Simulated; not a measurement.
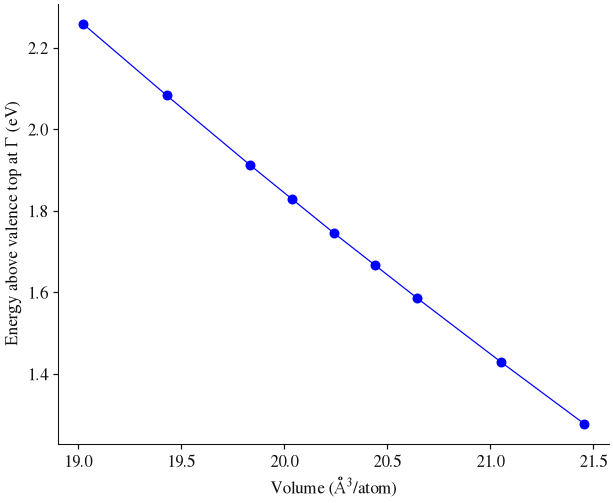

Lowest conduction level at Γ, counted from the valence-band top at Γ.

System: zincblende GaP, space group F-43m, 2 atoms in the primitive cell. The cell is scaled uniformly. Computed with an electronic-structure code: PBEsol, all-electron LAPW, no spin polarisation, no spin-orbit coupling, 12×12×12 k mesh.

How does this level move from 19.03 Å³/atom to 21.45 Å³/atom?

Answer. Γ falls by 0.98 eV.

What is the deformation potential dE/d ln V?

Answer. A straight line against ln V has a slope of −8.2 eV at Γ.

The values:
| volume | Γ (eV) | pressure (GPa) |
| --- | --- | --- |
| 19.03 Å³/atom | 2.26 | 5.3 |
| 19.43 Å³/atom | 2.08 | 3.1 |
| 19.84 Å³/atom | 1.91 | 1.2 |
| 20.04 Å³/atom | 1.83 | 0.3 |
| 20.24 Å³/atom | 1.75 | −0.6 |
| 20.44 Å³/atom | 1.67 | −1.4 |
| 20.65 Å³/atom | 1.59 | −2.1 |
| 21.05 Å³/atom | 1.43 | −3.5 |
| 21.45 Å³/atom | 1.28 | −4.8 |

The smallest gap over all k points computed is 1.35, 1.40, 1.43, 1.45, 1.47, 1.49, 1.50, 1.43 and 1.28 eV in turn; it lies up to 0.90 eV under the lowest value plotted. Measured GaP has its conduction bottom near X; the order of its valleys hangs on the functional and the volume. LDA, GGA and most meta-GGA functionals understate gaps.

Time and hardware: 9 timed runs behind this (inputs of 2 atoms) needed 28 to 40 s of wall time each (median 31 s), on one thread of Arm Neoverse V1 or Arm Neoverse V2. Launch command: `dft run input.yaml --threads 1 --pin off --max-ram 3072MiB --backend cpu --events-out ev --progress --plain --runs-dir out`. The hosts were shared, so the times are rough. The program was a development build.
